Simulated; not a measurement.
**SrCrO3: one candidate structure**

Aim: relax SrCrO3 from this start, structure listed in a database for this formula (Pm-3m, No. 221), and see where it ends.

Program: an electronic-structure code. Level of theory: DFT PBE, scalar-relativistic, plane waves, PAW. These are calculated values, not measurements.

## Step 1: The starting structure

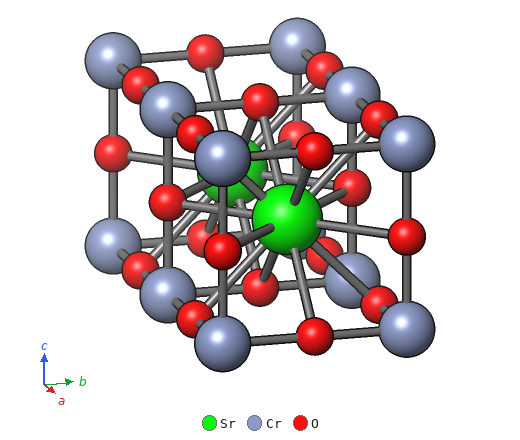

The starting structure, seen slightly off an axis (strontium green, chromium light blue, oxygen red). 2×1×1 cells are drawn. Atoms on the faces are drawn again on the opposite ones.

Coordinates:

```cif
data_structure
_symmetry_space_group_name_H-M 'P 1'
_symmetry_Int_Tables_number 1
_cell_length_a 3.8932
_cell_length_b 3.8932
_cell_length_c 3.8932
_cell_angle_alpha 90.000
_cell_angle_beta 90.000
_cell_angle_gamma 90.000
_cell_volume 59.01
loop_
_atom_site_label
_atom_site_type_symbol
_atom_site_fract_x
_atom_site_fract_y
_atom_site_fract_z
_atom_site_occupancy
Sr1 Sr 0.50000 0.50000 0.50000 1
Cr1 Cr 0.00000 0.00000 0.00000 1
O1 O 0.50000 0.00000 0.00000 1
O2 O 0.00000 0.50000 0.00000 1
O3 O 0.00000 0.00000 0.50000 1
```

## Step 2: A first look at the start

input.yaml

```yaml
crystal:
  lattice:
    - [3.893204, 0.0, 0.0]
    - [0.0, 3.893204, 0.0]
    - [0.0, 0.0, 3.893204]
  atoms:
    - { symbol: Sr, position: [0.5, 0.5, 0.5] }
    - { symbol: Cr, position: [0.0, 0.0, 0.0], spin: 3.0 }
    - { symbol: O, position: [0.5, 0.0, 0.0] }
    - { symbol: O, position: [0.0, 0.5, 0.0] }
    - { symbol: O, position: [0.0, 0.0, 0.5] }
basis:
  ecutwfc: 420
kpoints:
  mp_grid: { grid: [6, 6, 6] }
hamiltonian:
  xc: pbe
scf:
  occupations: { method: gaussian, width: 0.1 }
  lower_state_search: "off"
output:
  forces: true
  stress: true
  eigenvalues: true
  populations: true
magnetization:
  spin_polarized: true
```

Launch:

```sh
dft run input.yaml --threads 1 --pin off --max-ram 2560MiB --backend cpu --events-out ev --progress --plain --runs-dir out
```

Standard output (excerpt; [...] marks lines left out):

```text
Warning: RAYON_NUM_THREADS=1 ignored (pool sized by the plan → 1); use --threads N
[...]
Pseudopotentials: kind: paw
Pseudopotential: Sr, paw, valence charge 10, recommended cutoff 420 eV (normal), Sr.paw
Pseudopotential: Cr, paw, valence charge 14, recommended cutoff 420 eV (normal), Cr.paw
Pseudopotential: O, paw, valence charge 6, recommended cutoff 420 eV (normal), O.paw
Functional definition: PBE
[...]
Crystal: 5 atoms, lattice volume = 59.009 Å³
Basis set: ecut = 420 eV, 1189 PW (Γ), exchange–correlation on 54×54×54 points (8 copies of the dense FFT grid, shifted against one another)
Bands: 28, of which v1, the nominal top of the filled ones, is band 21 counted from 1 (20 counted from 0)
Symmetry: 48 space group operations
Space group: Pm-3m (ITA 221), of the structure as read, at distance tolerance 3.9e-5 Å
Magnetic group: BNS 221.92 (UNI 1594), of the structure as read, at distance tolerance 3.9e-5 Å
k-points: 20 of 216
[...]
Starting moments: Σ|m| = 3 μB on 1 of 5 sites
[...]
SCF iter   1: F=—  HF=-8630.151713 eV  |F-HF|=—  |Δ(HF+E_count)|=         —  Δρ=7.61e-2 (↑7.61e-2 ↓3.55e-2)  dr2=8.68e0  dr2_m=4.22e-1  M=2.000 μB ∫|m|=2.155 μB  β_m=0.30  ethr=3.10e-3  ⟨swp⟩=6.9  Hψ=5445  notcnv=0
[...]
spin=Collinear: Kerker preconditioning applied to the charge; magnetization (m = ρ↑ − ρ↓) channel mixes plain (no charge-response kernel on spin).
[...]
SCF converged after 11 iterations
Magnetization: 2.0000 μB (22.0000 up, 20.0000 down)
Absolute magnetization: 2.0979 μB (∫|ρ↑−ρ↓|, with the PAW one-centre terms)
Spin contamination: 0.0418 ħ² per cell (⟨S²⟩ above its minimum at these occupations)
Per-site moments (μB) at R_I (Å): [(0.0021656850716297686, 1.135575766438819), (1.618594896331609, 0.802973325), (0.015402124047220493, 0.802973325), (0.01540212404722016, 0.802973325), (0.015402124047220116, 0.802973325)]
Free energy (F): -8628.677055 eV
[...]
E sigma→0 (E₀):  -8628.669592 eV
Entropy (-TS):   -0.014925 eV (-2.985 meV/atom)
Fermi energy:    10.793743 eV
[...]
--- Forces (eV/Å), atoms counted from 1 ---
  atom   1  Sr     0.00000000    -0.00000000    -0.00000000
  atom   2  Cr    -0.00000000    -0.00000000    -0.00000000
  atom   3  O      0.00000000    -0.00000000    -0.00000000
  atom   4  O      0.00000000     0.00000000    -0.00000000
  atom   5  O      0.00000000     0.00000000     0.00000000
[...]
--- Stress (GPa, compression-positive) ---
       -6.177488      -0.000000      -0.000000
       -0.000000      -6.177488       0.000000
        0.000000       0.000000      -6.177488
  P = ⅓ Tr σ = -6.1775 GPa (-61.775 kbar)
--- Band table (eV; the first three rows and the last of 40) ---
[... band rows left out ...]
[...]
--- Löwdin populations: 5 sites ---
  site symbol       q [e]    m [muB]
     0     Sr      8.2546     0.0140
     1     Cr     12.8356     1.8602
     2      O      6.8534     0.0264
     3      O      6.8534     0.0264
     4      O      6.8534     0.0264
  spilling = 0.008325 (of n_electrons = 42.000000)
```

Wall time 5.9 s (1 thread of Arm Neoverse V1, shared host); peak memory 0.34 GiB.

Per atom:

```csv
atom,moment in the atom's sphere (μB),Löwdin electrons
Sr1,0.00,8.25
Cr2,1.62,12.84
O3,0.02,6.85
O4,0.02,6.85
O5,0.02,6.85
```

The Löwdin counts miss 0.35 of the 42 electrons, which the atomic orbitals do not span, so they are no charges.

Read-out: pressure -6.2 GPa, largest force 0.00 eV/Å, gap on this mesh none (metal). With stress or forces this large, a rough relaxation on a coarse mesh goes ahead of the careful one.

## Step 3: Rough relaxation on the coarse mesh

Changes to input.yaml since step 2:

```diff
@@ -7,3 +7,3 @@
     - { symbol: Sr, position: [0.5, 0.5, 0.5] }
-    - { symbol: Cr, position: [0.0, 0.0, 0.0], spin: 3.0 }
+    - { symbol: Cr, position: [0.0, 0.0, 0.0], spin: 1.78 }
     - { symbol: O, position: [0.5, 0.0, 0.0] }
@@ -14,3 +14,3 @@
 kpoints:
-  mp_grid: { grid: [6, 6, 6] }
+  mp_grid: { grid: [4, 4, 4] }
 hamiltonian:
@@ -27 +27,6 @@
   spin_polarized: true
+relax:
+  adjacent_minimum: "off"
+  f_tol: 0.04
+  max_steps: 70
+  cell: { stress_tol: 0.4 }
```

Launch:

```sh
dft run input.yaml --threads 1 --pin off --max-ram 2560MiB --backend cpu --events-out ev --progress --plain --runs-dir out
```

Standard output:

```text
Warning: RAYON_NUM_THREADS=1 ignored (pool sized by the plan → 1); use --threads N
Engine: dft, aarch64-unknown-linux-gnu
[... 5 set-up lines as earlier in the session ...]
  parameter kappa = 0.804
  parameter beta = 0.06672455060314922
  exchange = pbe_x(kappa = kappa, mu = beta*pi^2/3)
  correlation = pbe_c(beta = beta)
Crystal: 5 atoms, lattice volume = 59.009 Å³
Basis set: ecut = 420 eV, 1189 PW (Γ), exchange–correlation on 54×54×54 points (8 copies of the dense FFT grid, shifted against one another)
Bands: 27, of which v1, the nominal top of the filled ones, is band 21 counted from 1 (20 counted from 0)
[... 2 set-up lines as earlier in the session ...]
Magnetic group: BNS 221.92 (UNI 1594), of the structure as read, at distance tolerance 3.9e-5 Å
k-points: 10 of 64
Non-local potential: Sr, projectors of the file, l = 0: 3, l = 1: 2, l = 2: 2
Non-local potential: Cr, projectors of the file, l = 0: 3, l = 1: 2, l = 2: 3, l = 3: 1
Non-local potential: O, projectors of the file, l = 0: 2, l = 1: 2, l = 2: 1
PAW form: soft (Blöchl's): semilocal exchange-correlation on the pseudo side does not see the compensation charge
PAW one-centre angular grid: Sr, 110 points (default); XC on 64 Gauss nodes
PAW one-centre angular grid: Cr, 590 points (default); XC on 64 Gauss nodes
PAW one-centre angular grid: O, 110 points (default); XC on 64 Gauss nodes
Initial density: superposition of atomic densities (chi_scale 0.1, normalization cell, long waves kept (reshape's long-wave potential 0.00 eV rms))
Starting moments: Σ|m| = 1.78 μB on 1 of 5 sites
Initial wavefunctions: pseudopotential atomic-orbital guess
Functional: x = pbe(κ = 0.804, μ = 0.2195149727645171), c = pbe(β = 0.06672455060314922)
SCF iter   1: F=—  HF=-8630.168753 eV  |F-HF|=—  |Δ(HF+E_count)|=         —  Δρ=6.75e-2 (↑6.75e-2 ↓4.23e-2)  dr2=8.79e0  dr2_m=1.93e-1  M=1.637 μB ∫|m|=1.697 μB  β_m=0.30  ethr=3.10e-3  ⟨swp⟩=6.5  Hψ=2482  notcnv=0
preconditioner: auto → Resta (q_TF=auto, 2.578 Å⁻¹)  ε∞=5.5  [insulator: Δε(μ)=0.125 eV  Ē_g=12.929 eV  σ=0.100 eV  W_gap=0.60  n_scr=18 (ndim 8)  ℏωp=27.3 eV  f_vac=0.000  D(μ)=2.68/eV (n_scr^D=26)  ε∞_Penn≈5.5]
spin=Collinear: Resta preconditioning applied to the charge; magnetization (m = ρ↑ − ρ↓) channel mixes plain (no charge-response kernel on spin).
SCF iter   2: F=—  HF=-8628.916768 eV  |F-HF|=—  |Δ(HF+E_count)|=    1.25e0  Δρ=2.60e-2 (↑2.60e-2 ↓2.38e-2)  dr2=1.34e0  dr2_m=5.23e-2  M=1.628 μB ∫|m|=1.707 μB  β_m=0.30  ethr=3.10e-3  ⟨swp⟩=2.6  Hψ=1232  notcnv=0  defer=23
SCF iter   3: F=—  HF=-8628.721377 eV  |F-HF|=—  |Δ(HF+E_count)|=   1.95e-1  Δρ=1.57e-2 (↑1.57e-2 ↓1.44e-2)  dr2=5.10e-1  dr2_m=2.67e-2  M=1.641 μB ∫|m|=1.716 μB  β_m=0.30  ethr=3.10e-3  ⟨swp⟩=2.5  Hψ=744  notcnv=0  defer=23
SCF iter   4: F=—  HF=-8628.619463 eV  |F-HF|=—  |Δ(HF+E_count)|=   1.02e-1  Δρ=7.76e-3 (↑7.19e-3 ↓7.76e-3)  dr2=5.59e-2  dr2_m=1.30e-2  M=1.645 μB ∫|m|=1.719 μB  β_m=1.00  ethr=1.21e-3  ⟨swp⟩=2.5  Hψ=966  notcnv=0  defer=23
SCF iter   5: F=—  HF=-8628.638675 eV  |F-HF|=—  |Δ(HF+E_count)|=   1.92e-2  Δρ=3.75e-3 (↑3.00e-3 ↓3.75e-3)  dr2=1.23e-2  dr2_m=1.84e-3  M=1.697 μB ∫|m|=1.766 μB  β_m=1.00  ethr=1.33e-4  ⟨swp⟩=2.5  Hψ=1216  notcnv=0  defer=19
SCF iter   6: F=—  HF=-8628.643202 eV  |F-HF|=—  |Δ(HF+E_count)|=   4.53e-3  Δρ=3.12e-3 (↑3.12e-3 ↓1.67e-3)  dr2=7.75e-3  dr2_m=1.44e-3  M=1.734 μB ∫|m|=1.800 μB  β_m=1.00  ethr=2.94e-5  ⟨swp⟩=2.0  Hψ=903  notcnv=0  defer=19
SCF iter   7: F=—  HF=-8628.648628 eV  |F-HF|=—  |Δ(HF+E_count)|=   5.43e-3  Δρ=5.13e-3 (↑1.64e-3 ↓5.13e-3)  dr2=1.50e-2  dr2_m=4.78e-3  M=1.814 μB ∫|m|=1.876 μB  β_m=1.00  ethr=1.84e-5  ⟨swp⟩=2.0  Hψ=795  notcnv=0  defer=19
SCF iter   8: F=—  HF=-8628.650265 eV  |F-HF|=—  |Δ(HF+E_count)|=   1.64e-3  Δρ=3.38e-3 (↑2.79e-3 ↓3.38e-3)  dr2=8.86e-4  dr2_m=5.02e-3  M=1.885 μB ∫|m|=1.947 μB  β_m=1.00  ethr=1.84e-5  ⟨swp⟩=2.1  Hψ=890  notcnv=0  defer=19
SCF iter   9: F=—  HF=-8628.654340 eV  |F-HF|=—  |Δ(HF+E_count)|=   4.07e-3  Δρ=3.50e-3 (↑2.46e-3 ↓3.50e-3)  dr2=2.36e-3  dr2_m=4.52e-3  M=1.953 μB ∫|m|=2.017 μB  β_m=1.00  ethr=2.11e-6  ⟨swp⟩=2.1  Hψ=717  notcnv=0  defer=19
SCF iter  10: F=—  HF=-8628.659248 eV  |F-HF|=—  |Δ(HF+E_count)|=   4.91e-3  Δρ=2.95e-3 (↑1.50e-3 ↓2.95e-3)  dr2=6.47e-3  dr2_m=1.76e-3  M=1.990 μB ∫|m|=2.057 μB  β_m=1.00  ethr=2.11e-6  ⟨swp⟩=2.5  Hψ=847  notcnv=0  defer=19
SCF iter  11: F=—  HF=-8628.662637 eV  |F-HF|=—  |Δ(HF+E_count)|=   3.39e-3  Δρ=1.43e-3 (↑6.33e-4 ↓1.43e-3)  dr2=2.13e-3  dr2_m=2.60e-4  M=1.997 μB ∫|m|=2.068 μB  β_m=1.00  ethr=2.11e-6  ⟨swp⟩=2.2  Hψ=876  notcnv=0  defer=19
SCF iter  12: F=—  HF=-8628.665641 eV  |F-HF|=—  |Δ(HF+E_count)|=   3.00e-3  Δρ=4.48e-4 (↑2.98e-4 ↓4.48e-4)  dr2=3.21e-5  dr2_m=6.87e-5  M=1.999 μB ∫|m|=2.073 μB  β_m=0.30  ethr=2.11e-6  ⟨swp⟩=2.1  Hψ=911  notcnv=0  defer=19
Mixer restart at iter 12: flushing history
spin-set hold released at iteration 12 (site moments contracting): the magnetisation degrees of freedom join the quasi-Newton model from the next iteration; the mixer history was flushed
SCF iter  13: F=—  HF=-8628.667895 eV  |F-HF|=—  |Δ(HF+E_count)|=   2.25e-3  Δρ=4.79e-4 (↑4.79e-4 ↓4.50e-4)  dr2=9.03e-6  dr2_m=1.14e-4  M=1.999 μB ∫|m|=2.074 μB  β_m=0.65  ethr=7.65e-8  ⟨swp⟩=2.0  Hψ=936  notcnv=0  defer=19
SCF iter  14: F=—  HF=-8628.670420 eV  |F-HF|=—  |Δ(HF+E_count)|=   2.52e-3  Δρ=7.62e-4 (↑2.44e-4 ↓7.62e-4)  dr2=6.19e-4  dr2_m=3.74e-5  M=2.000 μB ∫|m|=2.080 μB  β_m=0.58  ethr=2.15e-8  ⟨swp⟩=3.1  Hψ=1122  notcnv=0  defer=19
SCF iter  15: F=—  HF=-8628.670346 eV  |F-HF|=—  |Δ(HF+E_count)|=   7.40e-5  Δρ=4.34e-4 (↑4.34e-4 ↓1.06e-4)  dr2=6.14e-5  dr2_m=3.84e-5  M=2.000 μB ∫|m|=2.081 μB  β_m=0.68  ethr=2.15e-8  ⟨swp⟩=2.5  Hψ=1030  notcnv=0  defer=19
SCF iter  16: F=—  HF=-8628.669711 eV  |F-HF|=—  |Δ(HF+E_count)|=   6.34e-4  Δρ=1.36e-4 (↑1.36e-4 ↓6.80e-5)  dr2=3.32e-6  dr2_m=5.16e-6  M=2.000 μB ∫|m|=2.082 μB  β_m=0.84  ethr=2.15e-8  ⟨swp⟩=2.0  Hψ=960  notcnv=0  defer=19
SCF iter  17: F=—  HF=-8628.669713 eV  |F-HF|=—  |Δ(HF+E_count)|=   1.71e-6  Δρ=2.63e-5 (↑2.63e-5 ↓9.07e-6)  dr2=4.82e-7  dr2_m=6.13e-8  M=2.000 μB ∫|m|=2.082 μB  β_m=0.78  ethr=7.90e-9  ⟨swp⟩=2.0  Hψ=884  notcnv=0  defer=19
SCF iter  18: F=-8628.669713 eV  HF=-8628.669713 eV  |F-HF|=3.14e-9  |Δ(HF+E_count)|=   7.54e-8  Δρ=4.02e-6 (↑3.28e-6 ↓4.02e-6)  dr2=6.20e-9  dr2_m=4.00e-9  M=2.000 μB ∫|m|=2.082 μB  ethr=2.38e-10  ⟨swp⟩=6.2  Hψ=2241  notcnv=0
SCF 1 converged in 18 iterations: F = -8628.669713 eV  dr2 = 6.20e-9
relax step   1: F+E_penalty+E_count = -8628.66971313 eV  Δ(F+E_penalty+E_count) = +0.000e0 eV  max|allowed force component| = 4.502e-29 eV/Å  Δτ_max = 0.0000 Å  P = -6.192 GPa  Ω = 59.009 Å³  (18 SCF iters, dr2 threshold 1.00e-7 eV, accepted)
[... 16 lines left out ...]
relax step   2: F+E_penalty+E_count = -8628.71813291 eV  Δ(F+E_penalty+E_count) = -4.842e-2 eV  max|allowed force component| = 9.940e-30 eV/Å  Δτ_max = 0.0000 Å  P = -1.326 GPa  Ω = 57.270 Å³  energy of the carried Pulay correction = +6.961e-3 eV  (7 SCF iters, dr2 threshold 5.00e-7 eV, accepted)
[... 12 lines left out ...]
relax step   3: F+E_penalty+E_count = -8628.72180328 eV  Δ(F+E_penalty+E_count) = -3.670e-3 eV  max|allowed force component| = 3.063e-30 eV/Å  Δτ_max = 0.0000 Å  P = +0.059 GPa  Ω = 56.814 Å³  energy of the carried Pulay correction = +8.821e-3 eV  (6 SCF iters, dr2 threshold 5.00e-7 eV, accepted)
[... 11 lines left out ...]
relax step   4: F+E_penalty+E_count = -8628.71441768 eV  Δ(F+E_penalty+E_count) = +7.386e-3 eV  max|allowed force component| = 6.153e-30 eV/Å  Δτ_max = 0.0000 Å  P = -0.174 GPa  Ω = 56.814 Å³  stress off target by 1.74e-1 GPa  SCF on the basis re-selected at this cell (its energy is not comparable with the rows above)  (6 SCF iters)
basis re-selected at this cell: Δ(F+E_penalty+E_count) = +7.386e-3 eV, ΔP = -0.233 GPa vs the last step (what re-selecting the basis moved, of the pressure what is left beyond the Pulay correction that the steps carried, after the strain that the cell walked since its last selection, with what the two solves' SCF thresholds leave and, on support functions, any second-order correction that the steps lacked; it is no measure of the basis error at this ecutwfc). This SCF's stress stands 1.74e-1 GPa from its target on what of the cell is left free (relax.cell.stress_tol is 4.00e-1 GPa) and its largest allowed force component is 6.15e-30 eV/Å (relax.f_tol is 4.00e-2 eV/Å): within both
SCF converged after 6 iterations
Magnetization: 1.9911 μB (21.9955 up, 20.0045 down)
Absolute magnetization: 2.0639 μB (∫|ρ↑−ρ↓|, with the PAW one-centre terms)
Spin contamination: 0.0368 ħ² per cell (⟨S²⟩ above its minimum at these occupations)
Per-site moments (μB) at R_I (Å): [(0.0031625860676861113, 1.121313291649996), (1.5782981880375377, 0.792888232360321), (0.02141645211729305, 0.792888232360321), (0.02141645211729307, 0.792888232360321), (0.021416452117292945, 0.792888232360321)]
Free energy (F): -8628.714418 eV
Harris-Foulkes:  -8628.714418 eV  (|F-HF|=1.53e-10)
Internal energy: -8628.692868 eV  (E = F + TS)
E sigma→0 (E₀):  -8628.703643 eV
Entropy (-TS):   -0.021550 eV (-4.310 meV/atom)
Fermi energy:    11.508737 eV
--- Per-component energies (eV) ---
  E_band       = -265.819671
  E_kinetic    = 1112.348147
  E_local      = -3166.307952  (includes V_loc(G=0)·N_el)
  E_nonlocal   = 422.201989
  E_hartree    = 1185.689245
  E_xc         = -535.798120
  E_vxc        = -624.661156  (∫ρ·V_xc dr)
  E_paw        = -4360.552281  (= ΣΔE_a)
  E_vpaw       = -380.787474  (= ΣTr[D̂ρ^β])
  E_aug_tail   = 0.008028  (compensation charges beyond the density's cutoff)
  E_ewald      = -3286.281924
  E_smearing   = -0.021550  (= −TS)
  E_closure    = -0.000000  (closes the sum)
  Σ components = -8628.714418   (vs F -8628.714418, Δ=0.00e0)
--- Forces (eV/Å), atoms counted from 1 ---
  atom   1  Sr     0.00000000     0.00000000     0.00000000
  atom   2  Cr    -0.00000000     0.00000000     0.00000000
  atom   3  O      0.00000000     0.00000000     0.00000000
  atom   4  O      0.00000000     0.00000000    -0.00000000
  atom   5  O     -0.00000000     0.00000000     0.00000000
  max |Σ_I F_I| component: 7.76e-30 eV/Å
--- Stress (GPa, compression-positive) ---
       -0.173539      -0.000000      -0.000000
       -0.000000      -0.173539       0.000000
       -0.000000       0.000000      -0.173539
  P = ⅓ Tr σ = -0.1735 GPa (-1.735 kbar)
--- Band table (eV; the first three rows and the last of 20) ---
  k-point 0 ↑: bands = ["-62.2603", "-33.5636", "-33.5636", "-33.5636", "-22.0611", "-7.5077", "-6.1936", "-6.1936", "-4.0726", "-4.0726", "-4.0726", "6.8790", "6.8790", "6.8790", "9.1260", "9.1260", "9.1260", "9.4803", "9.4803", "9.4803", "9.9224", "9.9224", "9.9224", "11.8186", "11.8186", "16.0209", "16.0209"]
[... 3 lines left out ...]
--- Relaxed structure (3 steps of the walk, 3 accepted, 1 SCFs on fresh bases) ---
  F+E_penalty+E_count = -8628.71441768 eV   max|allowed force component| = 6.153e-30 eV/Å   (the final SCF, on the basis selected at the relaxed cell)
  cell:  # Å, volume = 56.8138 Å³
    - [3.8443065811409505, -3.209883240645393e-34, -1.925929944387236e-34]
    - [-2.5679065925163143e-34, 3.8443065811409505, 0.0]
    - [-1.2839532962581572e-34, 0.0, 3.8443065811409505]
  atoms:
    - { symbol: Sr, position: [0.5, 0.5, 0.5] }
    - { symbol: Cr, position: [-2.836223929652063e-34, 6.760766343939359e-35, -3.2979348019280914e-36] }
    - { symbol: O, position: [0.5, -1.0553391366149804e-34, 2.1436576212497457e-35] }
    - { symbol: O, position: [1.5335396828942562e-34, 0.5, 4.9469022028869834e-36] }
    - { symbol: O, position: [1.5335396828941811e-34, 1.0058701145862296e-34, 0.5] }
--- Löwdin populations: 5 sites ---
  site symbol       q [e]    m [muB]
     0     Sr      8.2497     0.0153
     1     Cr     12.8420     1.8241
     2      O      6.8521     0.0349
     3      O      6.8521     0.0349
     4      O      6.8521     0.0349
  spilling = 0.008382 (of n_electrons = 42.000000)
```

Wall time 11 s (1 thread of Arm Neoverse V1, shared host); peak memory 0.32 GiB.

Relaxation path:

| step | energy from step 1 (eV/cell) | largest force component (eV/Å) | pressure (GPa) | volume (Å³) |
| --- | --- | --- | --- | --- |
| 1 | 0.0000 | 0.0000 | -6.19 | 59.01 |
| 2 | -0.0484 | 0.0000 | -1.33 | 57.27 |
| 3 | -0.0521 | 0.0000 | 0.06 | 56.81 |
| 4 | -0.0447 | 0.0000 | -0.17 | 56.81 |

Step 1 is the start. Step 4 repeats the geometry before it on a plane-wave basis chosen anew for that cell, so its energy need not be comparable with the rows above.

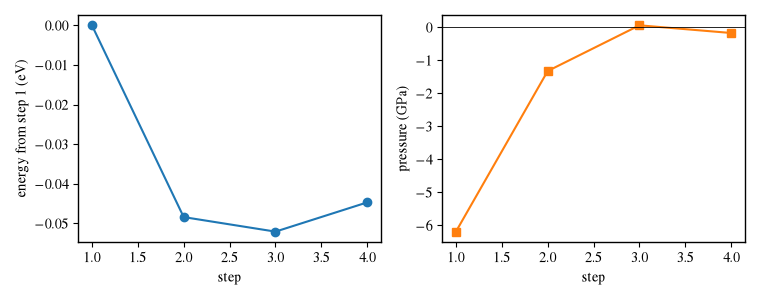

Energy and pressure along the relaxation.

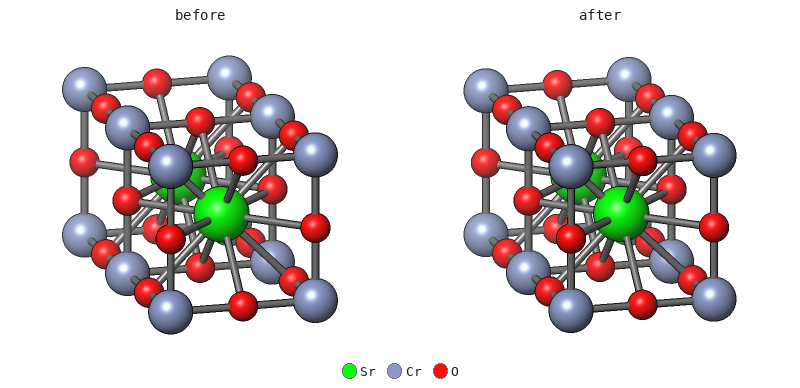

Before and after, at one scale. The change is too small to see at this scale.

|  | before | after | change |
| --- | --- | --- | --- |
| a (Å) | 3.893 | 3.844 | -1.3 % |
| b (Å) | 3.893 | 3.844 | -1.3 % |
| c (Å) | 3.893 | 3.844 | -1.3 % |
| volume (Å³/atom) | 11.80 | 11.36 | -3.7 % |
| shortest distance (Å) | 1.947 | 1.922 | -1.3 % |
| space group (0.01 Å) | Pm-3m | Pm-3m | same |

The run keeps the 48 symmetry operations of the start, so it could not have lowered the symmetry.

Site by site:

```csv
atom,moment in the atom's sphere (μB),Löwdin electrons
Sr1,0.00,8.25
Cr2,1.58,12.84
O3,0.02,6.85
O4,0.02,6.85
O5,0.02,6.85
```

The Löwdin counts miss 0.35 of the 42 electrons, which the atomic orbitals do not span, so they are no charges.

(Continued in part 2 of 2.)
